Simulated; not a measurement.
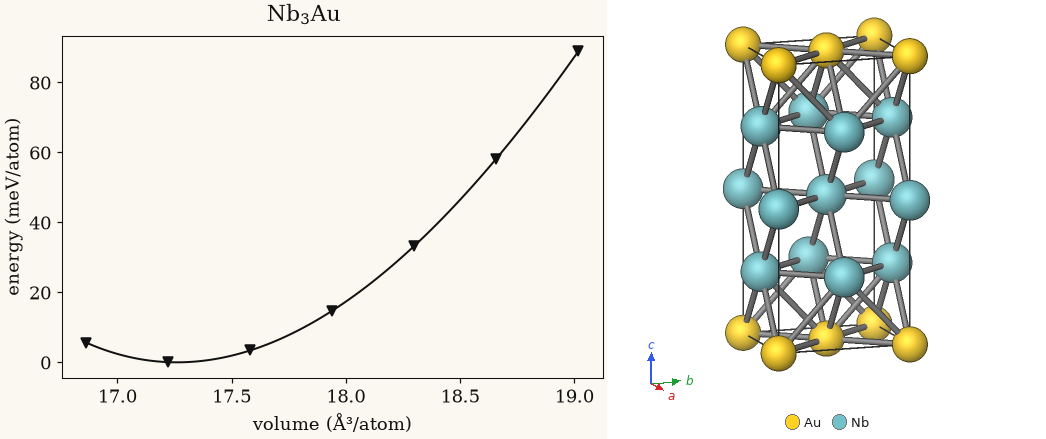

**Figure.** Energy against volume for Nb₃Au, space group Cmmm (No. 65). The conventional cell is drawn beside the plot.

A third-order Birch–Murnaghan fit gives V0 = 17.26 Å³/atom, B0 = 189 GPa and B′ = 4.3. The energy is 5.60 meV/atom at volume 16.86 Å³/atom and 88.95 meV/atom at 19.02 Å³/atom; the lowest computed point is at volume 17.22 Å³/atom (0.05 meV/atom).

Computed with an electronic-structure code: all-electron LAPW DFT, no spin polarisation; energies at scaled volumes of the given cell, shape and fractions fixed, counted from the fit's minimum, third-order Birch-Murnaghan fit. Level: PBEsol.

k mesh 10×10×3; occupations Fermi–Dirac; smearing width 0.05 eV; potentials all electron LAPW, scalar relativistic; program settings basis error eV/atom 0.001.

Cell as given: a = 2.809 Å, b = 2.809 Å, c = 9.352 Å, α = 90.00°, β = 90.00°, γ = 103.50°; 4 atoms.

Limits of the calculation: spin-orbit coupling left out, heavy elements; the atomic fractions, and in a volume scan the shape, are frozen while scaling, which makes layered, chain and framework solids too stiff.

Time and hardware: the PBEsol equation of state behind this (4 atoms in its input) took 6.1 min (wall time) on 2 threads of Arm Neoverse V2. The host was shared, so the time is rough. The program was a development build.
